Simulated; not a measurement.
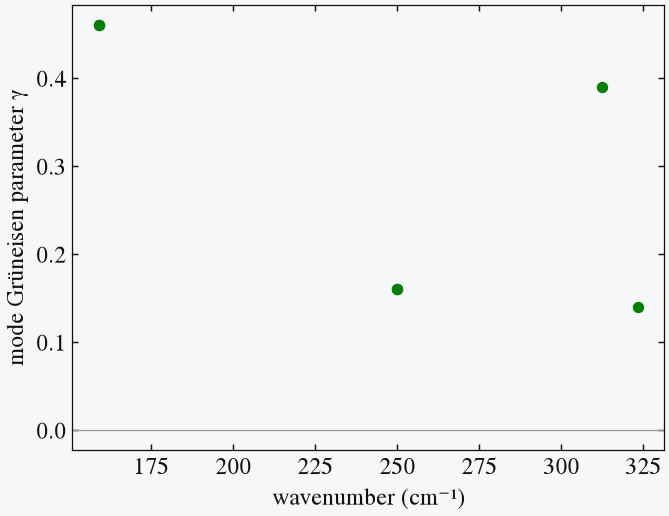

The plot gives the computed mode Grüneisen parameters against frequency.

How it was computed, with an electronic-structure code: mode Grüneisen parameters, minus d ln(frequency) over d ln(volume), from cells at 0.98 and 1.02 times the rest volume with shape and atoms relaxed, modes matched by rank; plane waves with PAW datasets, Γ-centred k mesh. Level: PBEsol, no spin polarisation.

> For which of these solids was it computed?
A. Cu, I4/mmm (No. 139), 11.4 Å³/atom
B. AlGa₃N₄, P-43m (No. 215), 11.1 Å³/atom
C. ZrS₂, P-3m1 (No. 164), 22.4 Å³/atom

C, ZrS₂: modes from 159.2 to 323.2 cm⁻¹. The others give: Cu, modes from 46.0 to 263.0 cm⁻¹; AlGa₃N₄, modes from 188.5 to 691.6 cm⁻¹.

For AlGa₃N₄, limits of the calculation: response not fully shown to be converged on the k mesh.

For Cu, limits of the calculation: levels loosely converged; metal sensitive to the k mesh; vibrations at or below zero.

For ZrS₂, limits of the calculation: a crossing between the sampled k points may be missed.

Time and hardware: 18 timed runs behind this took 5.1 s to 5.4 min of wall time each (median 75 s), on 1 to 2 threads of various AMD EPYC and Intel Xeon processors. The hosts were shared, and the program was a development build.
